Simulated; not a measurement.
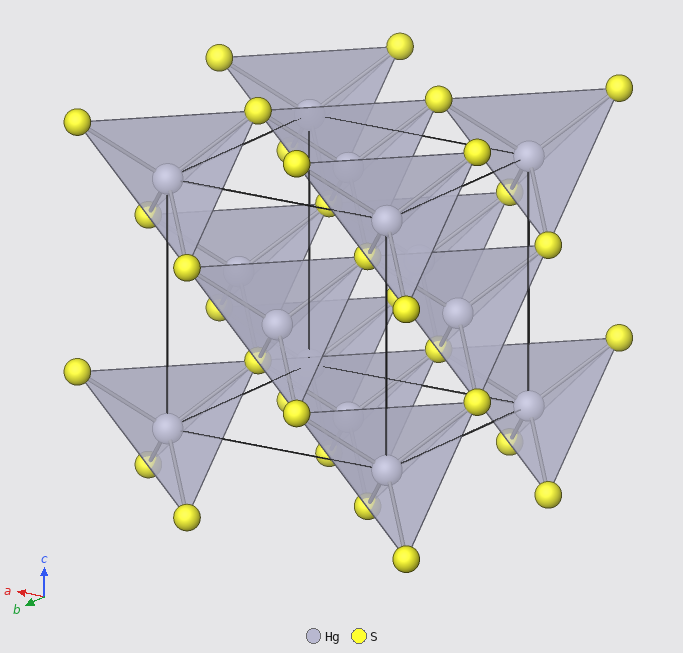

We look at a polyhedral model of the crystal from a general direction. The conventional unit cell is drawn as a box. Some neighbours outside the box are added. Cell: a = 6.031 Å, b = 6.031 Å, c = 6.031 Å, α = 90.00°, β = 90.00°, γ = 90.00°.

Give a description of the structure.

- The material is HgS.
- It belongs to space group F-43m (No. 216) and has a face-centred cubic lattice.
- Among the common structure types it is zinc blende (sphalerite type).
- It has 8 atoms to the cell (4 Hg, 4 S).
- The polyhedra are HgS4 tetrahedra; they share corners.
- Hg bonds to four S in a tetrahedral arrangement at about 2.6 Å. The S atoms are each bonded to four Hg in a tetrahedral arrangement at about 2.6 Å.
- The bonds build a three-dimensional framework.

The model was built from a structure based on an entry of the Crystallography Open Database. The cell was then strained or its atoms displaced on purpose. It was the input of a calculation with the program.

The PBE single point behind this (2 atoms in its input) took 1 s (wall time) on 4 threads of Arm Neoverse V2, with a peak memory of 0.35 GiB. The host was shared, so the time is rough. The program was a development build.
